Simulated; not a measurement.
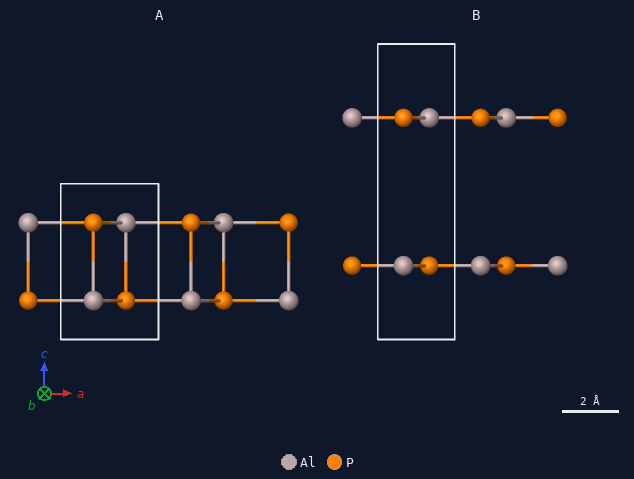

Two geometries of solid AlP (a generated structure, set up in P6_3/mmc) (coarse preliminary run), drawn at one scale. One is the start of a relaxation, the other its converged end. The picture is a ball-and-stick view of the cell of the calculation, repeated 2 × 1 × 1 with one cell outlined, seen along the b axis.

Level of theory: DFT PBE, scalar-relativistic, plane waves, PAW. (plane-wave cutoff 420 eV; k-point mesh 6 × 6 × 2; occupations gaussian; smearing width 0.1 eV; no spin polarisation; cell and atoms relaxed; force threshold 0.05 eV/Å; at most 60 steps)

Question: Which of the two is the end point?

Answer: Structure A is the relaxed one. Case: B → Al, N → P on all its sites, cell and atoms relaxed. After 16 accepted moves (18 points after the start) the energy has fallen by 3148 meV per atom. All forces vanish by symmetry, so only the cell relaxes. The pressure goes from 75.36 to 0.01 GPa. At 2 points the geometry stayed and the basis and grid were re-selected for the new cell (energy shift of 31.3 meV per atom at most each time). The atoms keep their places relative to the cell (all moves are under 0.005 Å). The volume changes by −15.4 %, with a = b 3.205 → 4.062 Å (+26.7 %), c 10.645 → 5.610 Å (−47.3 %). Near-neighbour distances that change, for instance: Al–P 5.323 → 2.805 Å, Al–P 1.851 → 2.345 Å. The space group stays P6_3/mmc (No. 194).

Timing: the PBE cell relaxation behind this (4 atoms in its input) took 50 s (wall time) on one thread of Intel Xeon at 2.5 GHz (Skylake/Cascade Lake), with a peak memory of 0.36 GiB. Command: `dft run input.yaml --threads 1 --pin off --max-ram 2560MiB --backend cpu --events-out ev --progress --plain --runs-dir out`. The host was shared, and the program was a development build.
